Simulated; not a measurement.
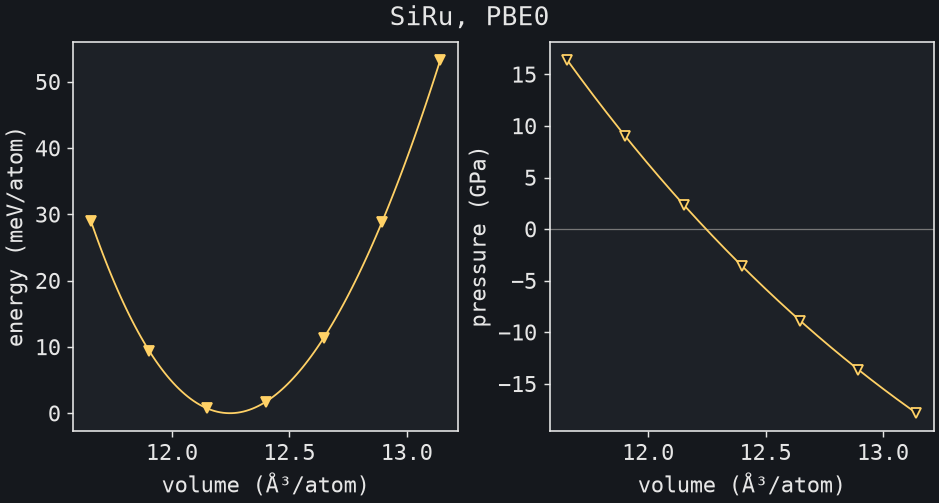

The figure shows the energy and pressure against volume for SiRu, space group Pm-3m (No. 221).

Starting cell:
```
Ru Si
1.0
     2.91612    0.00000    0.00000
     0.00000    2.91612    0.00000
     0.00000    0.00000    2.91612
Ru Si
1 1
Direct
  0.00000 0.00000 0.00000
  0.50000 0.50000 0.50000
```

Computed with an electronic-structure code: plane-wave DFT, no spin polarisation; energies at scaled volumes of the given cell, shape and fractions fixed, counted from the fit's minimum, third-order Birch-Murnaghan fit. Level: PBE0.

k mesh 6×6×6; occupations Fermi–Dirac; smearing width 0.05 eV; potentials built-in PAW; wave cutoff 420 eV; density cutoff 1680 eV.

**Give the fitted equation-of-state parameters.**

A third-order Birch–Murnaghan fit gives V0 = 12.25 Å³/atom, B0 = 296 GPa and B′ = 4.5.

**How does the pressure vary with volume?**

It falls from 16.40 GPa at volume 11.66 Å³/atom to −17.85 GPa at 13.14 Å³/atom, and changes sign near 12.25 Å³/atom.

The computed values:

```
volume (Å³/atom)  energy (meV/atom)  pressure (GPa)
           11.66              28.95           16.40
           11.90               9.41            9.00
           12.15               0.71            2.37
           12.40               1.70           -3.56
           12.65              11.40           -8.87
           12.89              28.88          -13.62
           13.14              53.30          -17.85
```

Run time: the PBE0 equation of state behind this (2 atoms in its input) took 1.7 min on 2 threads of AMD EPYC 7R13 (Zen 3). The host was shared, and the program was a development build.
